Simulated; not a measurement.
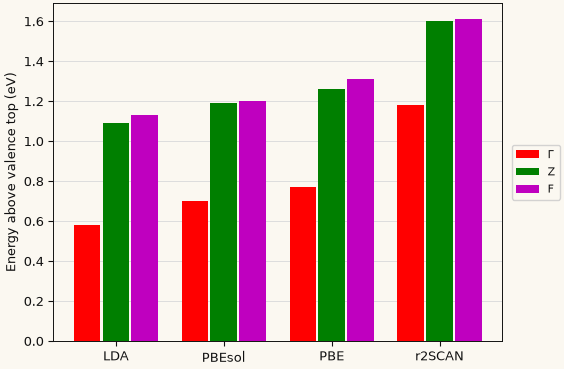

Lowest conduction level at each named k point, counted from the valence-band top at Γ, by several methods on one cell of InGaP₂, space group R3m, 4 atoms in the primitive cell, volume scaled by a factor 0.96; a = 4.000 Å, c = 19.634 Å (hexagonal axes). All runs are without spin-orbit coupling and carry no moments. In reduced coordinates of the cell that was run, Z is (0.5, 0.5, 0.5) and F is (0.5, 0.5, 0).

### Does r2SCAN shift these levels rigidly from PBE?

The shifts are +0.41 eV at Γ, +0.34 eV at Z and +0.30 eV at F, and at points that aren't plotted +0.27 eV (L): over the named points that both runs hold, a spread of 0.14 eV on a mean of 0.33 eV, so one shift describes them only roughly.

### How do the methods rank at Γ?

From low to high: LDA 0.58, PBEsol 0.70, PBE 0.77, r2SCAN 1.18 eV.

### Do the methods agree on which of these conduction levels is lowest?

Yes: all put it at Γ.

| method | program | Γ (eV) | Z (eV) | F (eV) |
| --- | --- | --- | --- | --- |
| LDA | unnamed code | 0.58 | 1.09 | 1.13 |
| PBEsol | unnamed code | 0.70 | 1.19 | 1.20 |
| PBE | unnamed code | 0.77 | 1.26 | 1.31 |
| r2SCAN | unnamed code | 1.18 | 1.60 | 1.61 |

Settings. LDA: built-in PAW, 8×8×8 k mesh, 420 eV cutoff, Fermi-Dirac smearing of 0.05 eV. PBEsol: built-in PAW, 8×8×8 k mesh, 420 eV cutoff, Fermi-Dirac smearing of 0.05 eV. PBE: built-in PAW, 8×8×8 k mesh, 420 eV cutoff, Fermi-Dirac smearing of 0.05 eV. r2SCAN: built-in PAW, 8×8×8 k mesh, 500 eV cutoff, Fermi-Dirac smearing of 0.05 eV.

Spin-orbit coupling is left out, which matters for In. LDA, GGA and most meta-GGA functionals understate gaps. The cell comes from a database of computed structures, and whether it is the stable form of this composition wasn't checked. LDA, PBEsol and r2SCAN: the PAW data sets were made with another functional. In reduced coordinates of the cell that was run, L is (0.5, 0, 0).

Wall-clock times with 4 atoms in the input: LDA single point, 6.5 s on 2 threads; PBE single point, 7.9 s on 2 threads; PBEsol single point, 12 s on one thread; r2SCAN single point, 14 s on 2 threads. They ran on various AMD EPYC and Intel Xeon processors. Launch command of the longest: `dft run input.yaml --threads 2 --pin off --max-ram 5632MiB --backend cpu --events-out ev --progress --plain --runs-dir out`. The times give a sense of scale, and aren't a controlled comparison. The hosts were shared, so the times are rough. The program was a development build.
